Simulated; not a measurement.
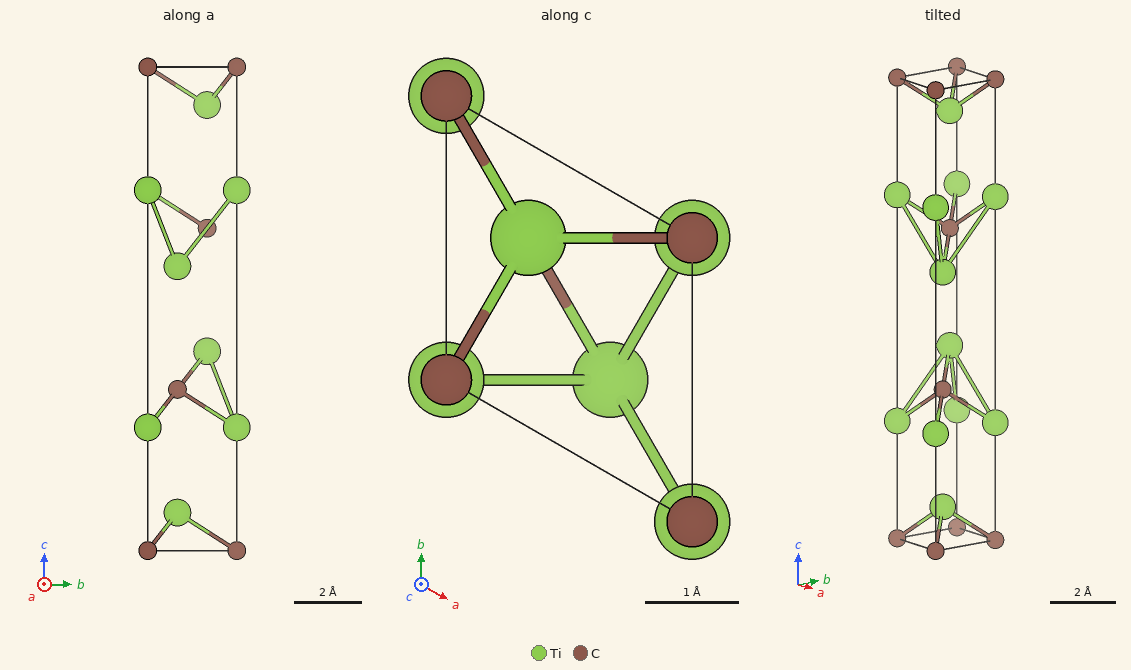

Ball-and-stick drawing of the structure, looking along the a axis, along the c axis and slightly off an axis. The edges of the conventional unit cell are marked.

Sticks mark C–Ti up to 2.66 Å, Ti–Ti up to 2.94 Å (cut-off distances).

Q: What is the chemical formula?

A: Ti₂C. The cell holds 6 Ti, 3 C, counting shared atoms by their share.

Q: Identify the Bravais lattice.

A: Rhombohedral (trigonal R) lattice; the crystal system is trigonal.

Q: Name the space group.

A: R-3m (No. 166), with Ti on 6c and C on 3a.

Its origin is a structure listed in the Materials Project. Earlier steps of the study may have refined or changed the cell and positions. It was set up as input for a calculation with the program.

Cost: the PBE elastic-constant run behind this was stopped at its time limit after 30 min of wall time on one thread of Intel Xeon at 2.5 GHz (Skylake/Cascade Lake). Shared host; development build.
